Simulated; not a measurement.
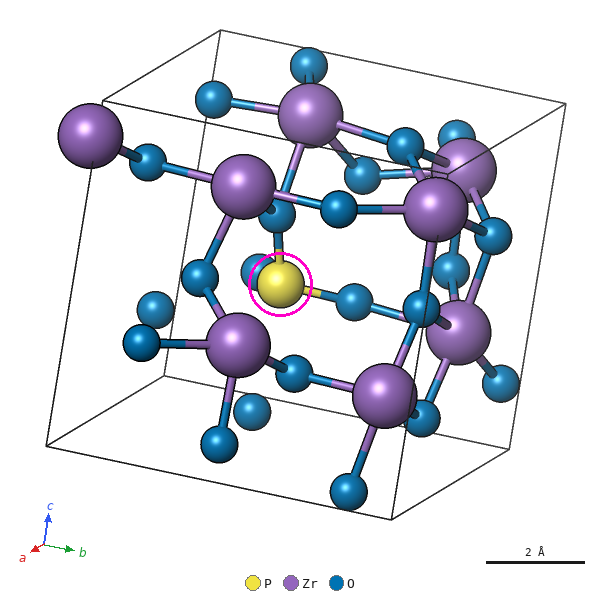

Drawn in the ball-and-stick manner and seen slightly off an axis. The frame is the supercell; atoms at its boundary are shown with their periodic copies. The host is ZrO₂, in a cell of 24 sites, and the cell is neutral. A ring marks the defect's site.

> Which defect is modelled here, and what are its neighbours?

Phosphorus on a zirconium site (a substitutional impurity). It is bonded to three O in a trigonal pyramidal arrangement at about 1.6 Å. Some metal-metal contacts may not be counted.

Level of theory: DFT PBEsol, scalar-relativistic, plane waves, PAW. Settings were plane waves up to 420 eV, 2×2×2 k-mesh, Gaussian smearing of 0.02 eV, collinear spins.

> Is the defect magnetic?

Yes, a net moment of 1.0 μB per cell in this solution.

The atoms were relaxed in the host's cell with DFT PBEsol, scalar-relativistic, plane waves, PAW.

Timing: the PBEsol relaxation behind this (24 atoms in its input) took 41 s (wall time) on 8 threads of Intel Xeon Platinum 8581C (Emerald Rapids), with a peak memory of 1.5 GiB. The machine was shared, so the time is rough. The program was a development build.
